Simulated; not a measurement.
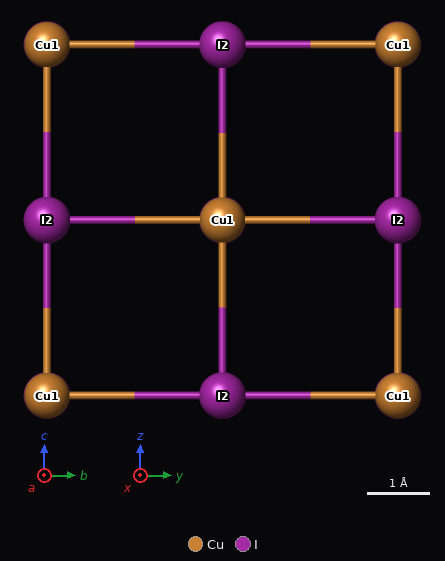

Energy scan for a crystal of CuI (Fm-3m), in which the cell is strained in shear in the yz plane, with the atoms kept at their fractional coordinates. x, y and z are the Cartesian axes of the input. The picture shows the reference cell. The picture is a ball-and-stick view of the conventional cell (4 times the calculation's cell), seen along the a axis. Lengths and directions refer to the drawn axes.

The calculation used DFT PBE, scalar-relativistic, plane waves, PAW. Set-up: plane-wave cutoff 420 eV; k-point mesh 14 × 14 × 14; occupations gaussian; smearing width 0.15 eV; no spin polarisation. Energies (free energies at the smearing named) are counted from the cell as listed in its source, which wasn't relaxed.

The input:
```yaml
crystal:
  lattice:
    - [0.0, 2.862089, 2.862089]
    - [2.862089, 0.0, 2.862089]
    - [2.862089, 2.862089, 0.0]
  atoms:
    - { symbol: Cu, position: [0.0, 0.0, 0.0] }
    - { symbol: I, position: [0.5, 0.5, 0.5] }
basis:
  ecutwfc: 420
kpoints:
  mp_grid: { grid: [14, 14, 14] }
hamiltonian:
  xc: pbe
scf:
  occupations: { method: gaussian, width: 0.15 }
output:
  forces: true
  stress: true
  eigenvalues: true
```

> Predict the energy profile (the strain: −0.0600, −0.0450, −0.0300, −0.0150, 0.0000, 0.0150, 0.0300, 0.0450, 0.0525, 0.0600).

```tsv
engineering shear strain	E − E(ref) (meV/atom)
−0.0600	5.24
−0.0450	2.94
−0.0300	1.30
−0.0150	0.32
0.0000	0.00
0.0150	0.32
0.0300	1.30
0.0450	2.94
0.0525	4.01
0.0600	5.24
```

Points that are alike by symmetry were computed once.

The lowest computed point lies at the strain 0.00 (0.00 meV/atom). At the ends of the scan the energy is 5.24 meV/atom (−0.06) and 5.24 meV/atom (0.06). The curvature at zero strain, (1/V) d²E/dε², is about 20 GPa; it is C₄₄ with clamped ions. The distortion takes the space group from Fm-3m to Immm. At the strain −0.06 the cell of the drawing goes b 5.724 → 5.727 Å, c 5.724 → 5.727 Å, α 90.0° → 93.4°.

Cost: 6 of the runs behind this (PBE single point; inputs of 2 atoms) needed 3.9 to 16 s of wall time each (median 14 s), on one thread (processor not recorded). The program was a development build.
